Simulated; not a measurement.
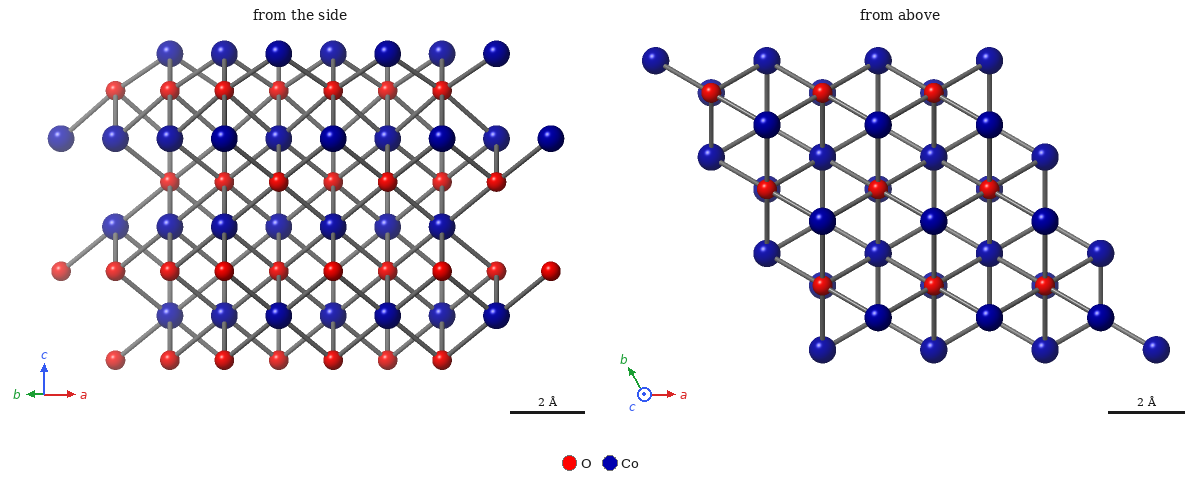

A ball-and-stick picture of a periodic slab, seen from the side and from above. The surface normal points up in side views; the vacuum is left out. 3×3 cells are drawn in the plane, with atoms at the edges repeated.

The cell holds 4 Co, 4 O. The slab was cut from bulk CoO (Fm-3m).

Q: How is each face terminated?

A: The top face ends in Co, the bottom face in O. The faces differ, so the slab can carry a dipole.

Q: Give the thickness from the bottom atom to the top atom.

A: About 8 Å from the lowest to the highest atom.

Q: Name the atomic layers in order from the top face down.

A: Eight planes: Co / O / Co / O / Co / O / Co / O.

Q: Index the surface.

A: (1 1 1).

Starting structure: a structure as deposited in the Crystallography Open Database, from which, or from its relaxed cell, a slab was cut. The atoms were relaxed in a fixed cell with the program, DFT PBEsol, scalar-relativistic, plane waves, PAW, but for four held in place.

Some atoms were held in place while the others relaxed, and force components of up to 4.8 eV/Å remain on the held ones.

Timing: a run of the PBEsol relaxation behind this (8 atoms in its input) took 4 min of wall time on 2 threads of Arm Neoverse V1, with a peak memory of 0.67 GiB. The command was `dft run input.yaml --threads 2 --pin off --max-ram 5120MiB --backend cpu --events-out ev --progress --plain --runs-dir out`. The host was shared, so the time is rough. The program was a development build.
